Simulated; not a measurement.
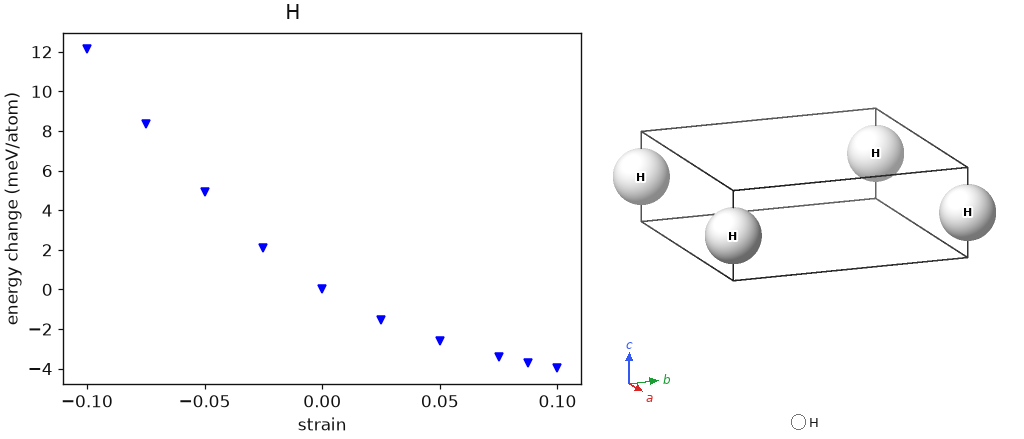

Method: homogeneous strain of a crystal along one Voigt pattern with engineering shear, fractional coordinates fixed, by plane-wave density functional theory with PAW datasets, free energies less that of the undisturbed cell; scalar-relativistic. Level: PBEsol, no spin polarisation.

- wave cutoff: 420 eV
- k mesh: 10×10×26
- occupations: Gaussian
- smearing width: 0.05 eV
- k shift: (0, 0, 0) (mesh steps)
- start: as given
- strain pattern: (1, 0, 0, 0, 0, 0) (xx yy zz yz xz xy with engineering shear)

The given structure:
```yaml
crystal:
  lattice:
    - [2.64964, 0.00000, 0.00000]
    - [0.00000, 2.64964, 0.00000]
    - [0.00000, 0.00000, 0.98049]
  atoms:
    - { symbol: H, position: [0.00000, 0.00000, 0.50000] }
```

Figure. Energy change against strain for H, space group P4/mmm (No. 123). The cell is drawn beside the plot.

The energy falls towards positive values, so the start isn't a stationary minimum along this path. The energy change falls from 12.14 meV/atom at strain −0.1000 to −3.96 meV/atom at 0.1000. The slope of stress against strain at the start, which at zero pressure is the clamped-ion constant C11, is 20.9 GPa. The tensile stress at start is −1.67 GPa.

Caveats: bands overlap; reference crystal is not relaxed.

Run times: 10 of the runs behind this (PBEsol single point) took 0.72 to 1.3 s of wall time each (median 1.2 s), on one thread (processor not recorded). The program was a development build.
